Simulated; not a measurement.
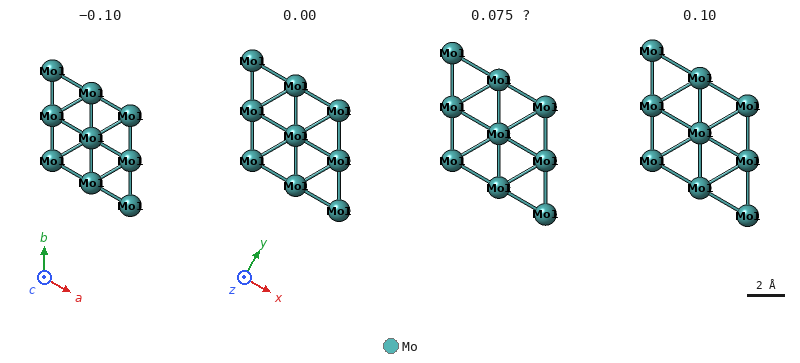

A scan of a crystal of Mo (P6/mmm): the cell is strained equally along x and y, with the atoms kept at their fractional coordinates. x, y and z are the Cartesian axes of the input. A ball-and-stick model of the cell of the calculation, repeated 2 × 2 × 2 with one cell outlined, seen along the c axis.

These are results of an electronic-structure code, DFT LDA, scalar-relativistic, plane waves, PAW, not measurements. Set-up: plane-wave cutoff 420 eV; k-point mesh 18 × 18 × 18; occupations gaussian; smearing width 0.15 eV; no spin polarisation. Energies (free energies at the smearing named) are counted from the cell as listed in its source, which wasn't relaxed.

```
 strain  ΔE (meV/atom)
−0.1000            627
−0.0750            307
−0.0500            105
−0.0250              9
 0.0000              0
 0.0250             60
 0.0500            173
 0.0750              ?
 0.0875            410
 0.1000            502
```

Q: Fill in the missing row.

A: A straight line between the two neighbours gives 331 meV/atom. A cubic through the four nearest rows (0.0250, 0.0500, 0.0875, 0.1000) gives, with Lagrange weights, (−0.0667)(60) + (0.3333)(173) + (1.0667)(410) + (−0.3333)(502) = 324 meV/atom. The calculation gives 324 meV/atom, so the cubic is right to the digits shown and the straight line 7 meV/atom too high, as the curve bends upwards here.

The whole profile:

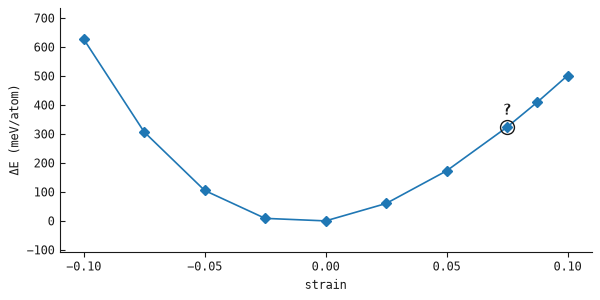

Cost: 10 of the runs behind this (LDA single point) took 6.1 to 11 s of wall time each (median 8.3 s), on one thread of Intel Xeon at 2.5 GHz (Skylake/Cascade Lake). Launch command: `dft run input.yaml --threads 1 --pin off --max-ram 2560MiB --backend cpu --events-out ev --progress --plain --runs-dir out`. The hosts were shared, and the program was a development build.
